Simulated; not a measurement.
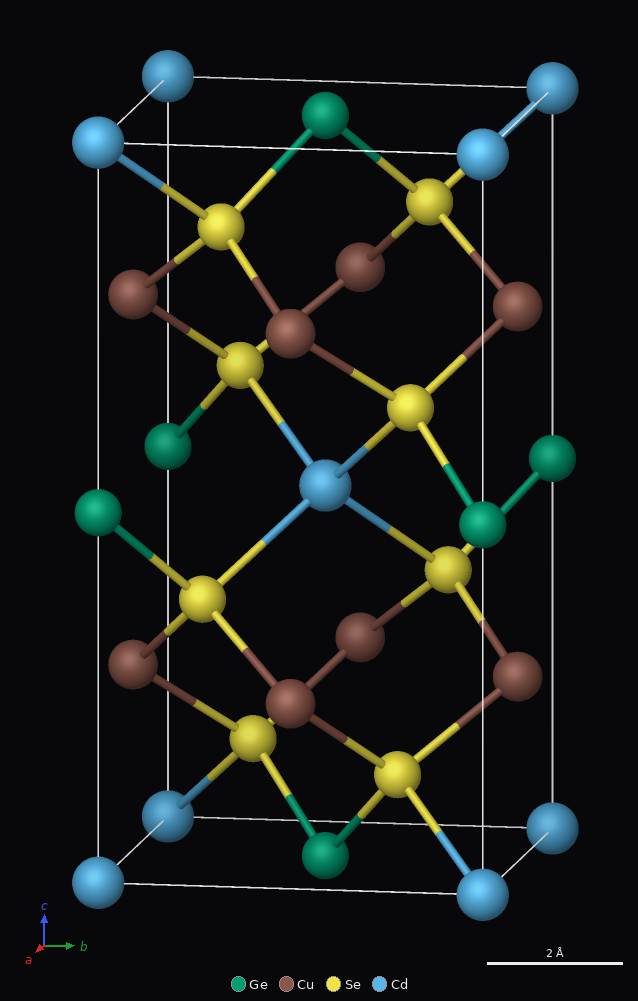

The image is a ball-and-stick drawing of a crystal, viewed slightly off an axis. The parallelepiped is the conventional unit cell. Cell: a = 5.83 Å, b = 5.83 Å, c = 11.21 Å, α = 90.00°, β = 90.00°, γ = 90.00°.

The structure is a structure as deposited in the Crystallography Open Database, scaled to 104.2 % of the listed volume; no relaxation was done. It was the input of a calculation with the program.

> State composition, symmetry and coordination.

The compound is CdCu$_{2}$GeSe$_{4}$. Symmetry: I-42m (No. 121), body-centred tetragonal lattice. The cell has 16 atoms, namely 2 Cd, 4 Cu, 2 Ge, 8 Se. Ge is linked to four Se in a distorted tetrahedral arrangement at about 2.4 Å. About every Cu there are four Se in a distorted tetrahedral arrangement at about 2.4 Å. Each Se atom is coordinated by two Cu, one Ge and one Cd in a distorted tetrahedral arrangement (about 2.4 Å to Cu, 2.4 Å to Ge, 2.7 Å to Cd). Cd is coordinated by four Se in a tetrahedral arrangement at about 2.7 Å. The bonds build a three-dimensional framework.

Results below were computed with DFT, PAW plane waves, PBE0; the settings were E_cut = 420 eV, k-points about 0.61 Å⁻¹ apart, Methfessel-Paxton smearing of 0.034 eV, no spin polarisation.

> Metal or not?

A semiconductor at this level, with a gap of 1.55 eV on the k-mesh.

> How charged are the atoms, by the Bader scheme?

Cd +0.85 e; Cu +0.40 e; Ge +1.05 e; Se -0.67 e.

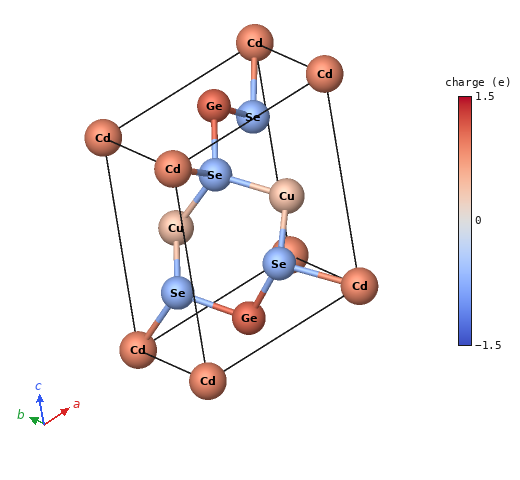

The atoms coloured by those charges. The run's cell of 8 atoms is drawn, so axes and origin can differ from the first picture.

> Does this geometry sit at a stationary point of the energy?

No. The largest force is 0.28 eV/Å, on Se. The pressure is -1.3 GPa, so the cell would contract.

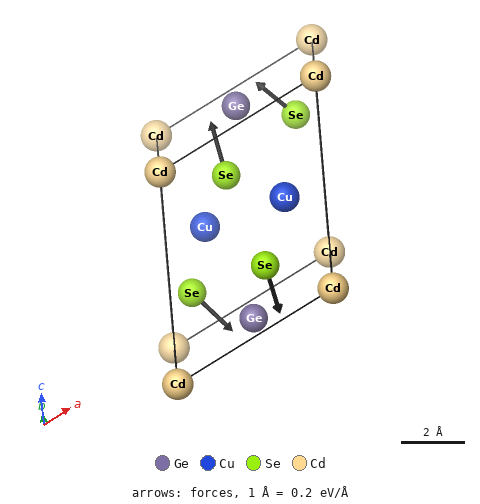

The forces as arrows. The run's cell of 8 atoms is drawn, so axes and origin can differ from the first picture.

Run time: the run behind this (8 atoms in its input) needed 77 s on 2 threads (processor not recorded). The program was a development build.
